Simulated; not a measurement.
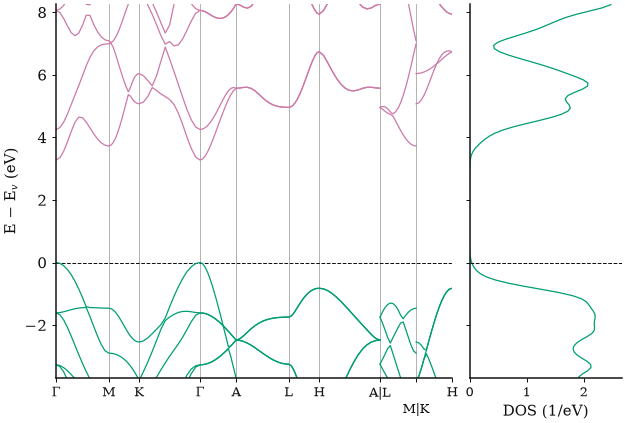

Band structure and density of states. Energies are counted from the top of the valence band. The DOS curve is built from the levels of the k mesh with Gaussians 0.55 eV wide, which also blur the band edges; ripples of that width can come from the mesh.

Question: Which of these calculations gave it?
A. WO3, space group Pm-3m (No. 221), 4 atoms in the cell, relaxed with r2SCAN (cubic a = 3.796 Å); PBE
B. KAlO2, space group Fd-3m, 8 atoms in the primitive cell, relaxed with r2SCAN (cubic a = 7.979 Å); PBE
C. AlN, space group P6_3/mmc, 4 atoms in the cell (a = 3.312 Å, c = 4.188 Å (hexagonal axes)); LDA

Answer: C. The bands leave a gap. The gap along this path is 3.28 eV and direct: both edges lie at Γ. The top valence level at Γ is a single band, not degenerate (spin aside). The top valence band spans 2.8 eV and the lowest conduction band 3.5 eV. A hexagonal (primitive) lattice: the path Γ–M–K–Γ–A–L–H–A|L–M|K–H runs through the special points of its Brillouin zone.

LDA, built-in PAW, no spin polarisation, no spin-orbit coupling, 9×9×7 k mesh, 420 eV cutoff.

The PAW data sets were made with another functional. LDA, GGA and most meta-GGA functionals understate gaps. The cell is at −9 GPa in this functional. The usual form of AlN is wurtzite.

Wall time of the runs: PBE band structure (2 runs, 4 to 8 atoms), 1.6 to 3.8 s each on 2 threads; LDA band structure (4 atoms), 3.6 s on one thread. They ran on various AMD EPYC, Arm Neoverse and Intel Xeon processors. The times give a sense of scale, and aren't a controlled comparison. The hosts were shared, and the program was a development build.
